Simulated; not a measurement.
Given this structure:

```cif
data_structure
_symmetry_space_group_name_H-M 'P 1'
_symmetry_Int_Tables_number 1
_cell_length_a 6.6913
_cell_length_b 7.2641
_cell_length_c 7.2641
_cell_angle_alpha 90.908
_cell_angle_beta 116.226
_cell_angle_gamma 116.226
_cell_volume 274.18
loop_
_atom_site_label
_atom_site_type_symbol
_atom_site_fract_x
_atom_site_fract_y
_atom_site_fract_z
_atom_site_occupancy
Lu1 Lu 0.00000 0.00000 0.00000 1
Hf1 Hf 0.00089 0.49837 0.50412 1
Hf2 Hf 0.08709 0.06785 0.57291 1
Hf3 Hf 0.08213 0.56967 0.07366 1
Hf4 Hf 0.58378 0.61037 0.53012 1
Hf5 Hf 0.58579 0.11175 0.03077 1
Hf6 Hf 0.49986 0.54127 0.96028 1
Hf7 Hf 0.49906 0.04086 0.45846 1
O1 O 0.28446 0.19748 0.90856 1
O2 O 0.27297 0.69158 0.41468 1
O3 O 0.80110 0.64360 0.87277 1
O4 O 0.81513 0.16193 0.37992 1
O5 O 0.30903 0.41698 0.61755 1
O6 O 0.31994 0.91418 0.12452 1
O7 O 0.76738 0.94671 0.64154 1
O8 O 0.77471 0.45926 0.16294 1
O9 O 0.61490 0.85198 0.97518 1
O10 O 0.62864 0.35656 0.47654 1
O11 O 0.45213 0.58819 0.21408 1
O12 O 0.45919 0.09089 0.71461 1
O13 O 0.95809 0.75116 0.56221 1
O14 O 0.95093 0.26044 0.06206 1
O15 O 0.13326 0.01170 0.32874 1
O16 O 0.12430 0.50897 0.81894 1
```

Give a crystallographic description of this input.

Answer. Formula: LuHf7O16. Symmetry: P1 (translations only). It has 24 atoms to the cell (1 Lu, 7 Hf, 16 O). Each Lu atom is coordinated by seven O at 2.13 to 2.30 Å. Each Hf has seven O at 2.00 to 2.24 Å. Some metal-metal contacts may not be counted. The bonds build a three-dimensional framework.

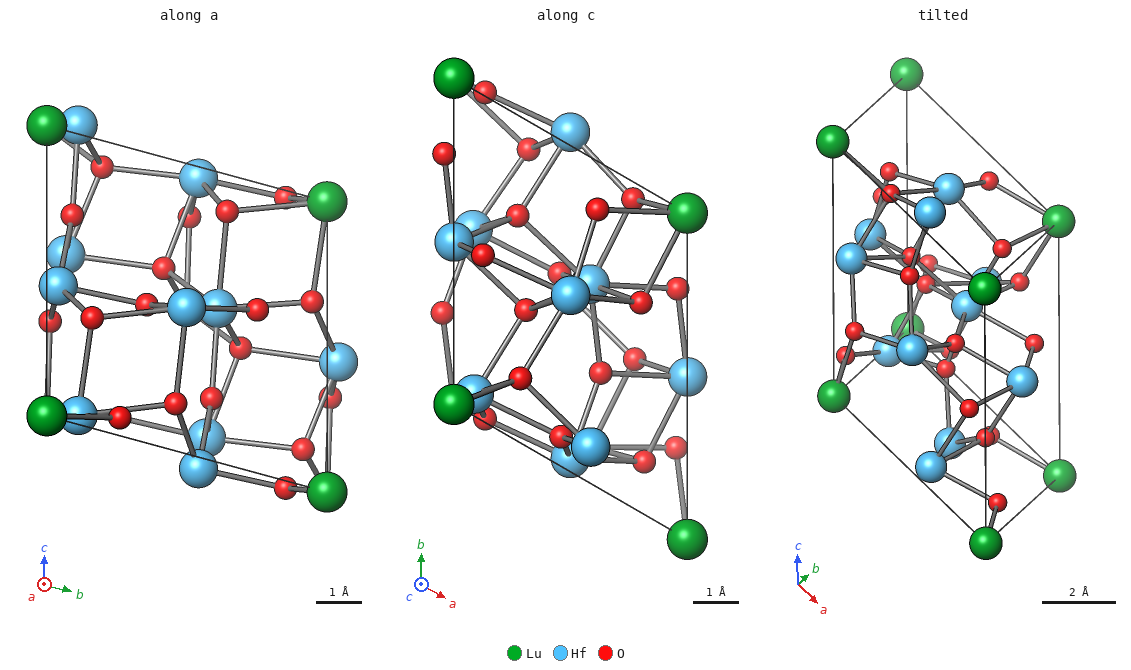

Ball-and-stick drawing of the structure, looking along the a axis, along the c axis and slightly off an axis. One simulation cell is framed, with atoms on its boundary repeated.

Source of the structure: a structure listed in the Materials Project, repeated into a supercell with a point defect put in. The atoms were relaxed in a fixed cell with DFT PBEsol, scalar-relativistic, plane waves, PAW.

Time and hardware: the PBEsol relaxation behind this (24 atoms in its input) needed 30 s (wall time) on 8 threads of Arm Neoverse V2, with a peak memory of 1.3 GiB. Command: `dft run input.yaml --threads 8 --pin off --max-ram 16384MiB --backend cpu --events-out ev --progress --plain --runs-dir out`. The host was shared with other jobs. The program was a development build.
